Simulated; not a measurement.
A periodic structure is given below.

```yaml
crystal:
  lattice:
    - [6.36400, 0.00000, 0.00000]
    - [0.00000, 6.36400, 0.00000]
    - [0.00000, 0.00000, 6.36400]
  atoms:
    - { symbol: In, position: [0.25000, 0.75000, 0.75000] }
    - { symbol: In, position: [0.25000, 0.25000, 0.75000] }
    - { symbol: Pt, position: [0.00000, 0.00000, 0.00000] }
    - { symbol: In, position: [0.25000, 0.25000, 0.25000] }
    - { symbol: In, position: [0.25000, 0.75000, 0.25000] }
    - { symbol: Pt, position: [0.00000, 0.50000, 0.50000] }
    - { symbol: In, position: [0.75000, 0.75000, 0.25000] }
    - { symbol: In, position: [0.75000, 0.25000, 0.25000] }
    - { symbol: Pt, position: [0.50000, 0.00000, 0.50000] }
    - { symbol: In, position: [0.75000, 0.25000, 0.75000] }
    - { symbol: In, position: [0.75000, 0.75000, 0.75000] }
    - { symbol: Pt, position: [0.50000, 0.50000, 0.00000] }
```

Q: What crystal do these data define?

A: Chemical formula In2Pt. The space group is Fm-3m (No. 225); the lattice is face-centred cubic. This arrangement goes by the name fluorite (CaF₂ type). In the cell are 8 In, 4 Pt, which makes 4 formula units. Each In atom has four Pt in a tetrahedral arrangement at 2.76 Å around it. Around each Pt lie eight In in a cubic arrangement at 2.76 Å. The bonds build a three-dimensional framework.

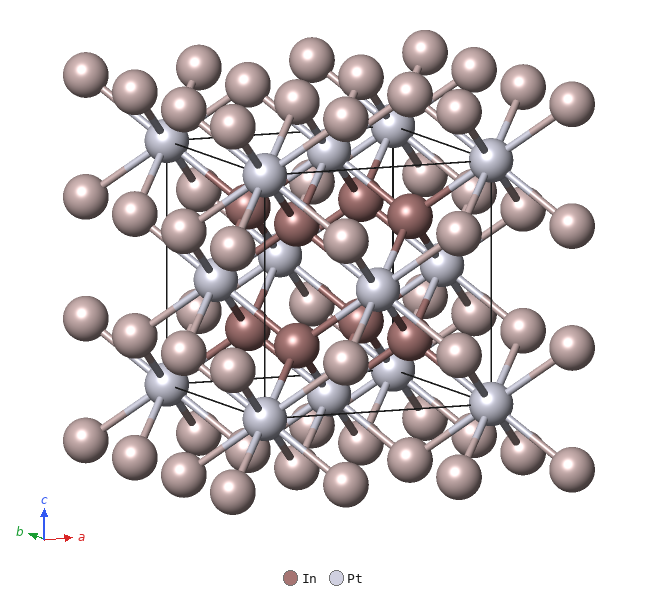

Shown here is a ball-and-stick view of the crystal, taken slightly off an axis. One conventional unit cell is framed, with atoms on its boundary repeated. The first bonded neighbours in the surrounding cells are also shown, in fainter colours. Colours: indium brown, platinum light grey.

The structure was taken from a structure as deposited in the Crystallography Open Database. Earlier steps of the study may have refined or changed the cell and positions. It was run through an electronic-structure code as a DFT input.

At this level of theory the run's own cell isn't at rest (compressed, at 6 GPa), so its distances can differ from those at equilibrium, the more so the softer the solid.

The PBE single point behind this (3 atoms in its input) took 2.7 s on one thread of Intel Xeon Platinum 8488C (Sapphire Rapids), with a peak memory of 0.38 GiB. Command: `dft run input.yaml --threads 1 --pin off --max-ram 2560MiB --backend cpu --events-out ev --progress --plain --runs-dir out`. The host was shared, and the program was a development build.
